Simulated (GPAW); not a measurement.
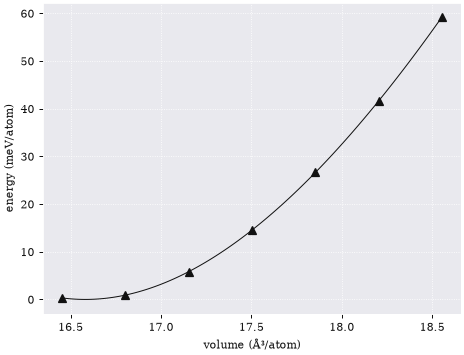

Plotted: energy against volume for Ag₂O, space group Pn-3m (No. 224).

Cell as given: a = 4.718 Å, b = 4.718 Å, c = 4.718 Å, α = 90.00°, β = 90.00°, γ = 90.00°; 6 atoms.

Calculation (GPAW 26.7.0): PAW DFT in plane waves, on a grid or in atomic orbitals, no spin polarisation; energies at scaled volumes of the given cell, shape and fractions fixed, counted from the fit's minimum, third-order Birch-Murnaghan fit. Level: LDA.

| setting | value |
| --- | --- |
| k mesh | 4×4×4 |
| occupations | Fermi–Dirac |
| smearing width | 0.05 eV |
| potentials | PAW data sets made by gpaw setup for the functional |
| wave cutoff | 800 eV |
| program settings | basis pw |

This calculation gives: equilibrium volume 16.58 Å³/atom and bulk modulus 101 GPa.

Now the level changes from LDA to PBEsol. How do these quantities change?

The equilibrium volume rises from 16.58 to 17.43 Å³/atom (+5.1 %) and the bulk modulus falls from 101 to 87 GPa (−14 %).

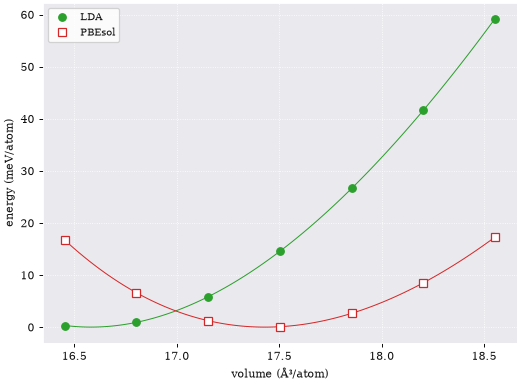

The two results together.

V0 and the bulk modulus come from third-order Birch–Murnaghan fits.

Wall-clock times with 6 atoms in the input: LDA equation of state, 4.9 min; PBEsol equation of state, 5 min. They ran on one thread of AMD EPYC 7B13 (Zen 3). This isn't a like-for-like benchmark. The hosts were shared with other jobs, which can slow a run.
